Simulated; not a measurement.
YSi2Pd2

The calculation's input:

```
crystal:
  lattice:
    - [-1.9804850277, 1.9804850277, 4.8226640066]
    - [1.9804850277, -1.9804850277, 4.8226640066]
    - [1.9804850277, 1.9804850277, -4.8226640066]
  atoms:
    - { symbol: "Y", position: [0.0, 0.0, 0.0] }
    - { symbol: Si, position: [0.3848044563, 0.3848044563, 0.0] }
    - { symbol: Si, position: [0.6151955437, 0.6151955437, 0.0] }
    - { symbol: Pd, position: [0.75, 0.25, 0.5] }
    - { symbol: Pd, position: [0.25, 0.75, 0.5] }
basis:
  ecutwfc: 500
kpoints:
  mp_grid: { grid: [12, 12, 12] }
hamiltonian:
  xc: r2scan
scf:
  occupations: { method: gaussian, width: 0.1 }
output:
  forces: true
  stress: true
  eigenvalues: true
  write_density: true
  write_potential: true
  elf: true
  volumetric_format: npy
relax:
  adjacent_minimum: "off"
  f_tol: 0.008
  max_steps: 50
  cell: { stress_tol: 0.08, p_target: 20.0 }
```

Run with:

```sh
dft run input.yaml --threads 1 --pin off --max-ram 2560MiB --backend cpu --events-out ev --progress --plain --runs-dir out
```

Below, planes, directions and counts refer to the conventional cell (a = 3.95 Å, b = 3.95 Å, c = 9.74 Å, α = 90.00°, β = 90.00°, γ = 90.00°).

The fields are those of the run's last geometry, not of the input's.

Space group I4/mmm; computed pressure about 20 GPa in this cell; computed without spin polarisation.

Theory: DFT r2SCAN, scalar-relativistic, plane waves, PAW.

The density is the valence pseudo-density of a PAW calculation; it isn't the true density close to the nuclei.

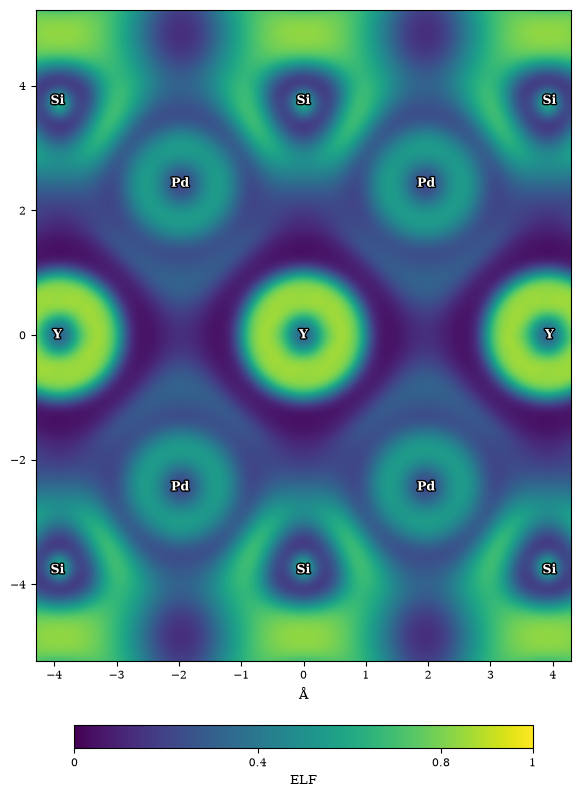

Figure 1. Electron localisation function on the (100) plane of the conventional cell.

> Interpret the plot.

Atoms in the plane: Y, Si and Pd. Si–Pd (2.38 Å): the ELF peaks at about 0.65 in the valence shell of Si, 0.9 Å from its nucleus, and is about 0.40 at the midpoint. Y–Pd (3.14 Å): the ELF is about 0.20 at the midpoint (no localised pair shows between them). The features right at Y and Pd lie inside the PAW spheres, where the map follows smoothed inner orbitals and isn't to be read closely.

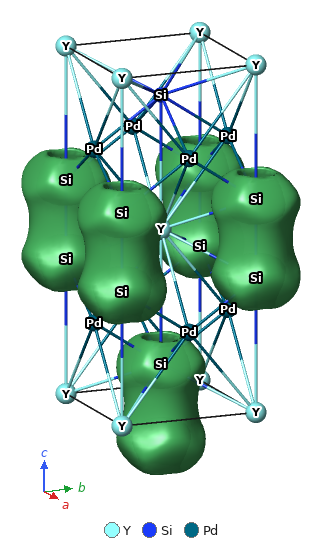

Figure 2. Isosurface of the ELF at 0.6 (green), seen slightly off an axis. Only the valence region is drawn (cores and ρ < 0.01 e/Å³ removed). Sticks mark near contacts.

> Where are the electrons localised?

The surface consists of two regions between bonded Si–Si atoms, counted in one cell of 10 atoms. Any copies at cell faces, edges or corners count once. Profiles from the grid: Si–Si (2.21 Å): the ELF peaks at about 0.85 between the atoms.

> Metal or insulator at this level of theory?

It has no gap at the Fermi level at this level of theory.

Timing: the run behind this (5 atoms in its input) took 4.8 min on one thread of Arm Neoverse V1, with a peak memory of 1.1 GiB. The host was shared with other jobs. The program was a development build.
